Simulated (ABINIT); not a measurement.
# Run report: GaSb, single-point calculation

The run: single-point calculation of GaSb (Immm, 2 atoms in the cell). Method and program: Kohn-Sham DFT of a periodic cell, PBE, unnamed-code NC PBE, no spin polarisation (ABINIT 10.8.3).

The structure derives from a Materials Project entry.

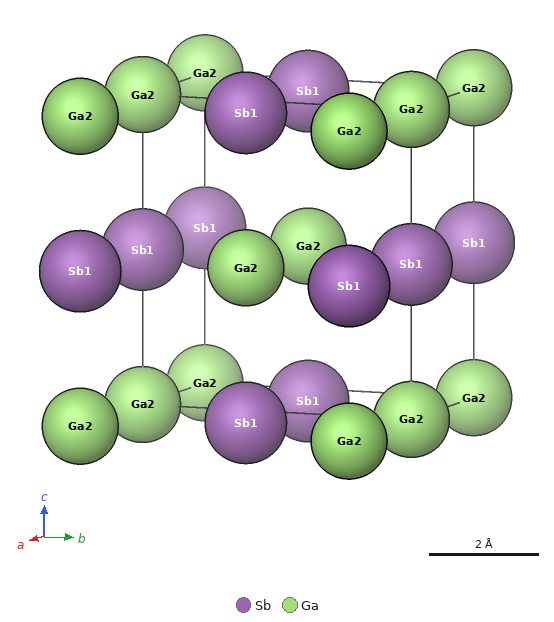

*The structure (spheres-only view of the cell 2 times as large as that of the calculation, set on its symmetry axes, repeated 2 × 1 × 1, seen slightly off an axis; atoms are numbered from 1 in the order of the input). An atom can appear more than once, as a periodic image.*

### Key numbers

| quantity | value |
| --- | --- |
| outcome | converged |
| space group (tolerance 0.01 Å) | Immm (71) |
| electrons treated | 28 |
| free energy | −4661.3163 eV |
| Fermi energy | 4.444 eV |
| gap on the k-point mesh | none (metallic) |
| pressure | −0.19 GPa |
| largest force (length of the vector) | under 0.001 eV/Å |
| hardware | 1 thread of Arm Neoverse V1, 24 GiB of memory available, shared host |
| wall time | 12 min |
| peak memory | 0.19 GiB |

### Input
```
# Pseudopotentials
pp_dirpath "./"
pseudos "Sb.upf, Ga.upf"

# Structure
acell 3*1.0
rprim
    -2.9402267670     5.0550230526     5.4675691628
     2.9402267670    -5.0550230526     5.4675691628
     2.9402267670     5.0550230526    -5.4675691628
ntypat 2
znucl 51 31
natom 2
typat 1 2
xcart
     0.0000000000     0.0000000000     2.8933130000
     0.0000000000     0.0000000000     0.0000000000 Angstrom
chkprim 0
chksymtnons 0
tolsym 1.0e-6

# Plane-wave basis
ecut 40.0

# k points
kptopt 1
ngkpt 8 8 8
nshiftk 1
shiftk 0.0 0.0 0.0

# Exchange and correlation
ixc 11

# Bands and occupations
nband 18
occopt 3
tsmear 0.00183747

# SCF cycle
nstep 100
tolvrs 1.0e-10

# Output
iomode 3
prtwf 0
prtden 0
prteig 0
prtebands 0
enunit 1
```

Command:
```bash
abinit run.abi > log 2>&1
```

### Log
```
.Version 10.8.3 of ABINIT
 Symmetries : space group Im m m (# 71); Bravais oI (body-center ortho.)
================================================================================
 Values of the parameters that define the memory need of the present run
     intxc =       0    ionmov =       0      iscf =       7    lmnmax =      10
     lnmax =      10     mgfft =      48  mpssoang =       4    mqgrid =    3001
     natom =       2  nloc_mem =       1    nspden =       1   nspinor =       1
    nsppol =       1      nsym =       8    n1xccc =    2501    ntypat =       2
    occopt =       3   xclevel =       2
       mpw =        3967          nfft =      110592          nkpt =          95
================================================================================
================================================================================

--------------------------------------------------------------------------------
------------- Echo of variables that govern the present computation ------------
--------------------------------------------------------------------------------
 -outvars: echo values of preprocessed input variables --------
            acell      1.0000000000E+00  1.0000000000E+00  1.0000000000E+00 Bohr
              amu      1.21753000E+02  6.97230000E+01
          chkprim           0
      chksymtnons           0
             ecut      4.00000000E+01 Hartree
           enunit           1
                       outvar_i_n : Printing only first  50 k-points.
              ixc          11
                       outvar_i_n : Printing only first  50 k-points.
         kptrlatt        8    0    0      0    8    0      0    0    8
          kptrlen      4.70436283E+01
            natom           2
            nband          18
            ngfft          48      48      48
             nkpt          95
            nstep         100
             nsym           8
           ntypat           2
                       prtocc : prtvol=0, do not print more k-points.
           occopt           3
           prtden           0
        prtebands           0
           prteig           0
            prtwf           0
            rprim     -2.9402267670E+00  5.0550230526E+00  5.4675691628E+00
                       2.9402267670E+00 -5.0550230526E+00  5.4675691628E+00
                       2.9402267670E+00  5.0550230526E+00 -5.4675691628E+00
          spgroup          71
           tolsym      1.00000000E-06
           tolvrs      1.00000000E-10
           tsmear      1.83747000E-03 Hartree
            typat      1  2
                       outvars : Printing only first  50 k-points.
           xangst     -5.8521806492E-17 -1.1426436485E-16  2.8933130000E+00
                      -2.2842581061E-26  3.6448203271E-26  1.9731020163E-09
            xcart     -1.1059018666E-16 -2.1592835551E-16  5.4675691665E+00
                      -4.3166222215E-26  6.8877121964E-26  3.7286224293E-09
             xred      5.0000000034E-01  5.0000000034E-01  0.0000000000E+00
                       3.4097624724E-10  3.4097624724E-10  0.0000000000E+00
            znucl       51.00000   31.00000

================================================================================

 chkinp: Checking input parameters for consistency.

================================================================================
== DATASET  1 ==================================================================

--- !DatasetInfo
iteration_state: {dtset: 1, }
dimensions: {natom: 2, nkpt: 95, mband: 18, nsppol: 1, nspinor: 1, nspden: 1, mpw: 3967, }
cutoff_energies: {ecut:  40.0, pawecutdg:  -1.0, }
electrons: {nelect:   2.80000000E+01, charge:   0.00000000E+00, occopt:   3.00000000E+00, tsmear:   1.83747000E-03, }
meta: {optdriver: 0, ionmov: 0, optcell: 0, iscf: 7, paral_kgb: 0, }
...

 Exchange-correlation functional for the present dataset will be:
  GGA: Perdew-Burke-Ernzerhof functional - ixc=11
  J.P.Perdew, K.Burke, M.Ernzerhof, PRL 77, 3865 (1996)

 Real(R)+Recip(G) space primitive vectors, cartesian coordinates (Bohr,Bohr^-1):
 R(1)= -2.9402268  5.0550231  5.4675692  G(1)=  0.0000000  0.0989115  0.0914483
 R(2)=  2.9402268 -5.0550231  5.4675692  G(2)=  0.1700549  0.0000000  0.0914483
 R(3)=  2.9402268  5.0550231 -5.4675692  G(3)=  0.1700549  0.0989115  0.0000000
 Unit cell volume ucvol=  3.2505604E+02 bohr^3
 Angles (23,13,12)=  1.36906161E+02  1.01689814E+02  9.38503692E+01 degrees

 getcut: wavevector=  0.0000  0.0000  0.0000  ngfft=  48  48  48
         ecut(hartree)=     40.000   => boxcut(ratio)=   2.10703

--- Pseudopotential description ------------------------------------------------
- pspini: atom type   1  psp file is ./Sb.upf
12 -101130 3 -1 1434                          pspcod,pspxc,lmax,lloc,mmax
     nproj     3     3     2     2

- pspini: atom type   2  psp file is ./Ga.upf
12 -101130 2 -1 1902                          pspcod,pspxc,lmax,lloc,mmax
     nproj     2     2     2     0

   2.02790368E+03                                ecore*ucvol(ha*bohr**3)
--------------------------------------------------------------------------------

================================================================================

--- !BeginCycle
iteration_state: {dtset: 1, }
solver: {iscf: 7, nstep: 100, nline: 4, wfoptalg: 0, }
tolerances: {tolvrs: 1.00E-10, }
...

     iter   Etot(hartree)      deltaE(h)  residm     vres2
 ETOT  1  -128.51649812038    -1.285E+02 2.831E+00 9.954E+04
 ETOT  2  -158.41054329006    -2.989E+01 8.075E+00 1.013E+05
 ETOT  3  -168.46889932324    -1.006E+01 2.229E+00 2.629E+04
 ETOT  4  -169.58911839532    -1.120E+00 3.688E-01 1.656E+04
 ETOT  5  -170.64491286397    -1.056E+00 1.537E-01 6.392E+03
 ETOT  6  -170.81193641536    -1.670E-01 6.466E-02 4.740E+03
 ETOT  7  -170.98136049965    -1.694E-01 3.983E-02 3.022E+03
 ETOT  8  -171.11131885358    -1.300E-01 2.110E-02 1.765E+03
 ETOT  9  -171.18492302798    -7.360E-02 4.779E-02 1.068E+03
 ETOT 10  -171.29883377928    -1.139E-01 2.495E-01 1.579E+00
 ETOT 11  -171.30009164599    -1.258E-03 4.319E-02 1.212E+00
 ETOT 12  -171.30002054332     7.110E-05 2.524E-02 1.762E+00
 ETOT 13  -171.30004032419    -1.978E-05 2.833E-02 1.391E+00
 ETOT 14  -171.30018200068    -1.417E-04 2.886E-02 3.433E-01
 ETOT 15  -171.30018671938    -4.719E-06 1.008E-02 1.837E-01
 ETOT 16  -171.30019805855    -1.134E-05 6.116E-03 9.900E-02
 ETOT 17  -171.30020825572    -1.020E-05 3.206E-02 8.289E-02
 ETOT 18  -171.30021305595    -4.800E-06 1.209E-02 1.987E-02
 ETOT 19  -171.30021521000    -2.154E-06 8.093E-03 7.127E-05
 ETOT 20  -171.30021524439    -3.439E-08 9.675E-03 2.105E-06
 ETOT 21  -171.30021524647    -2.078E-09 9.876E-03 7.724E-07
 ETOT 22  -171.30021524693    -4.619E-10 9.584E-03 1.745E-08
 ETOT 23  -171.30021524704    -1.108E-10 8.180E-03 4.992E-09
 ETOT 24  -171.30021524708    -3.760E-11 7.989E-03 7.112E-10
 ETOT 25  -171.30021524709    -1.333E-11 4.963E-03 1.276E-10
 ETOT 26  -171.30021524710    -2.558E-12 4.253E-03 3.744E-11

 At SCF step   26       vres2   =  3.74E-11 < tolvrs=  1.00E-10 =>converged.

 Cartesian components of stress tensor (hartree/bohr^3)
  sigma(1 1)= -8.20073107E-05  sigma(3 2)=  0.00000000E+00
  sigma(2 2)=  3.85844431E-05  sigma(3 1)=  0.00000000E+00
  sigma(3 3)=  6.32183711E-05  sigma(2 1)=  0.00000000E+00

--- !ResultsGS
iteration_state: {dtset: 1, }
comment   : Summary of ground state results
lattice_vectors:
- [ -2.9402268,   5.0550231,   5.4675692, ]
- [  2.9402268,  -5.0550231,   5.4675692, ]
- [  2.9402268,   5.0550231,  -5.4675692, ]
lattice_lengths: [   8.00578,    8.00578,    8.00578, ]
lattice_angles: [136.906, 101.690,  93.850, ] # degrees, (23, 13, 12)
lattice_volume:   3.2505604E+02
convergence: {deltae: -2.558E-12, res2:  3.744E-11, residm:  4.253E-03, diffor: null, }
etotal    :  -1.71300215E+02
entropy   :   0.00000000E+00
fermie    :   1.63322102E-01
cartesian_stress_tensor: # hartree/bohr^3
- [ -8.20073107E-05,   0.00000000E+00,   0.00000000E+00, ]
- [  0.00000000E+00,   3.85844431E-05,   0.00000000E+00, ]
- [  0.00000000E+00,   0.00000000E+00,   6.32183711E-05, ]
pressure_GPa:  -1.9413E-01
xred      :
- [  5.0000E-01,   5.0000E-01,   0.0000E+00, Sb]
- [  3.4098E-10,   3.4098E-10,   0.0000E+00, Ga]
cartesian_forces: # hartree/bohr
- [  1.40666125E-25,   8.18176894E-26,   7.56442752E-26, ]
- [ -1.40666125E-25,  -8.18176894E-26,  -7.56442752E-26, ]
force_length_stats: {min:   1.79452360E-25, max:   1.79452360E-25, mean:   1.79452360E-25, }
...

 Integrated electronic density in atomic spheres:
 ------------------------------------------------
 Atom  Sphere_radius  Integrated_density
    1        2.00000         11.18339583
    2        2.00000         10.74204847
================================================================================

 ----iterations are completed or convergence reached----

 Mean square residual over all n,k,spin=   15.272E-06; max=  42.532E-04
 reduced coordinates (array xred) for    2 atoms
       0.500000000341      0.500000000341      0.000000000000
       0.000000000341      0.000000000341      0.000000000000
 rms dE/dt=  5.8491E-25; max dE/dt=  0.0000E+00; dE/dt below (all hartree)
    1      -0.000000000000     -0.000000000000     -0.000000000000
    2       0.000000000000      0.000000000000      0.000000000000

 cartesian coordinates (angstrom) at end:
    1     -0.00000000000000    -0.00000000000000     2.89331300000000
    2     -0.00000000000000     0.00000000000000     0.00000000197310

 cartesian forces (hartree/bohr) at end:
    1      0.00000000000000     0.00000000000000     0.00000000000000
    2     -0.00000000000000    -0.00000000000000    -0.00000000000000
 frms,max,avg= 1.0360687E-25 1.4066613E-25   0.000E+00  0.000E+00  0.000E+00 h/b

 cartesian forces (eV/Angstrom) at end:
    1      0.00000000000000     0.00000000000000     0.00000000000000
    2     -0.00000000000000    -0.00000000000000    -0.00000000000000
 frms,max,avg= 5.3276794E-24 7.2333430E-24   0.000E+00  0.000E+00  0.000E+00 e/A
 length scales=  1.000000000000  1.000000000000  1.000000000000 bohr
              =  0.529177210544  0.529177210544  0.529177210544 angstroms
 Fermi (or HOMO) energy (eV) =   4.44422   Average Vxc (eV)= -10.68028
 Eigenvalues (   eV  ) for nkpt=  95  k points:
 kpt#   1, nband= 18, wtk=  0.00195, kpt=  0.0000  0.0000  0.0000 (reduced coord)
 -24.52645  -24.41076  -24.40447  -24.40357  -24.40233  -10.41970  -10.33824  -10.33749
 -10.30167  -10.28966   -7.43233    1.29980    2.37255    2.79044    7.89345    9.88321
  10.64233   12.43035
 prteigrs : prtvol=0 or 1, do not print more k-points.

--- !EnergyTerms
iteration_state     : {dtset: 1, }
comment             : Components of total free energy in Hartree
kinetic             :  1.20635509233867E+02
hartree             :  4.27722660521839E+01
xc                  : -4.68755061613500E+01
Ewald energy        : -1.03029577360312E+02
psp_core            :  6.23862783009903E+00
local_psp           : -1.07953686336498E+02
non_local_psp       : -8.30875247399528E+01
internal            : -1.71299891481963E+02
'-kT*entropy'       : -3.23765132361620E-04
total_energy        : -1.71300215247096E+02
total_energy_eV     : -4.66131632110840E+03
band_energy         : -1.28637861970083E+01
...

 Cartesian components of stress tensor (hartree/bohr^3)
  sigma(1 1)= -8.20073107E-05  sigma(3 2)=  0.00000000E+00
  sigma(2 2)=  3.85844431E-05  sigma(3 1)=  0.00000000E+00
  sigma(3 3)=  6.32183711E-05  sigma(2 1)=  0.00000000E+00

-Cartesian components of stress tensor (GPa)         [Pressure= -1.9413E-01 GPa]
- sigma(1 1)= -2.41273838E+00  sigma(3 2)=  0.00000000E+00
- sigma(2 2)=  1.13519351E+00  sigma(3 1)=  0.00000000E+00
- sigma(3 3)=  1.85994869E+00  sigma(2 1)=  0.00000000E+00

== END DATASET(S) ==============================================================
================================================================================

 -outvars: echo values of variables after computation  --------
            acell      1.0000000000E+00  1.0000000000E+00  1.0000000000E+00 Bohr
           etotal     -1.7130021525E+02
            fcart      1.4066612512E-25  8.1817689449E-26  7.5644275173E-26
                      -1.4066612512E-25 -8.1817689449E-26 -7.5644275173E-26
            rprim     -2.9402267670E+00  5.0550230526E+00  5.4675691628E+00
                       2.9402267670E+00 -5.0550230526E+00  5.4675691628E+00
                       2.9402267670E+00  5.0550230526E+00 -5.4675691628E+00
           strten     -8.2007310728E-05  3.8584443052E-05  6.3218371067E-05
                       0.0000000000E+00  0.0000000000E+00  0.0000000000E+00
           xangst     -5.8521806492E-17 -1.1426436485E-16  2.8933130000E+00
                      -2.2842581061E-26  3.6448203271E-26  1.9731020163E-09
             xred      5.0000000034E-01  5.0000000034E-01  0.0000000000E+00
                       3.4097624724E-10  3.4097624724E-10  0.0000000000E+00
 Calculation completed.
```
